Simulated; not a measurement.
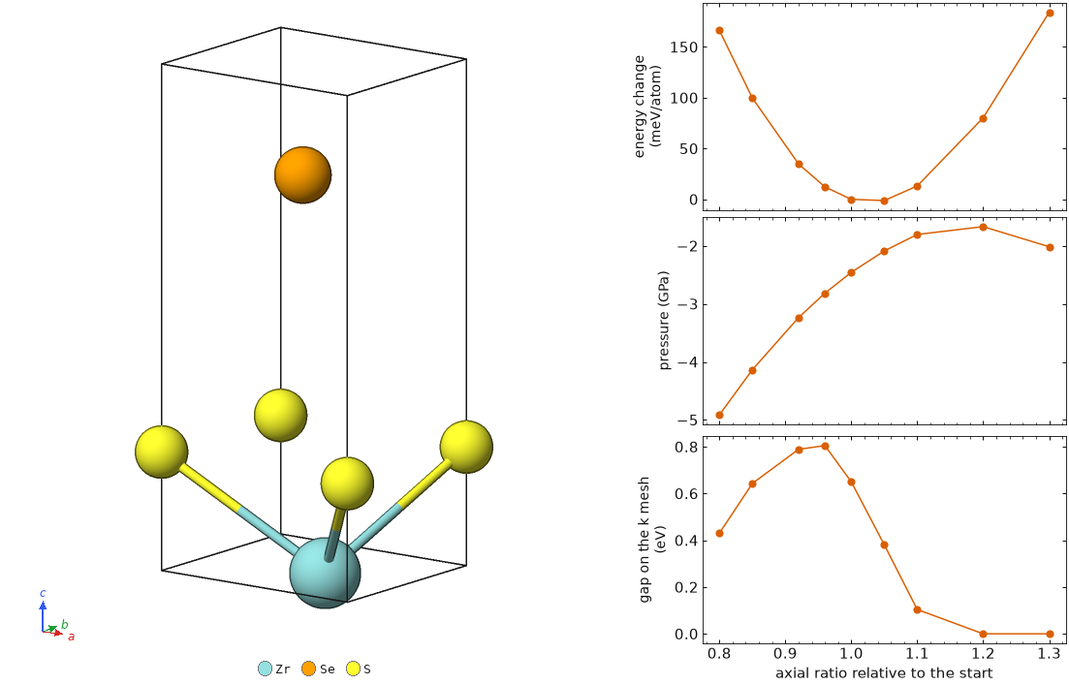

Computed with an electronic-structure code: deformation of a crystal at fixed volume, lengths along the axis scaled against those across it, fractional coordinates fixed, by plane-wave density functional theory with PAW datasets, free energies less that of the undisturbed cell, pressure positive in compression; scalar-relativistic. Level: PBEsol, no spin polarisation.

- wave cutoff: 420 eV
- k mesh: 9×9×6
- occupations: Gaussian
- smearing width: 0.05 eV
- k shift: (0, 0, 0) (mesh steps)
- start: as given
- path: axial
- axis direction: (0, 0, 1) (Cartesian unit vector)

Structure:
```
CELL_PARAMETERS angstrom
3.75002 0.00000 0.00000
-1.87501 3.24762 0.00000
0.00000 0.00000 6.23482
ATOMIC_POSITIONS crystal
Zr 0.66667 0.33333 0.01251
Se 0.33333 0.66667 0.75338
S 0.00000 0.00000 0.23411
```

Caption: Energy change, pressure and gap on the k mesh against relative axial ratio for ZrSeS, space group P3m1 (No. 156). The cell is drawn beside the plot.

The energy change is 166 meV/atom at relative axial ratio 0.80 and 184 meV/atom at 1.30; the lowest computed point is at relative axial ratio 1.05 (−1 meV/atom). The pressure goes from −4.913 GPa at relative axial ratio 0.80 to −2.015 GPa at 1.30, not monotonically, with a high of −1.669 GPa at 1.20. The gap on the k mesh is zero at relative axial ratio 1.20 and 1.30 and open elsewhere, at most 0.805 eV at 0.96.

Caveats: gap closes along the scan on a mesh chosen for the insulator; odd k mesh can miss points on the zone edge; reference crystal is not relaxed; the atomic fractions, and in a volume scan the shape, are frozen while scaling, which makes layered, chain and framework solids too stiff.

Time and hardware: 9 of the runs behind this (PBEsol single point; inputs of 3 atoms) took 14 to 17 s of wall time each (median 16 s), on one thread (processor not recorded). The program was a development build.
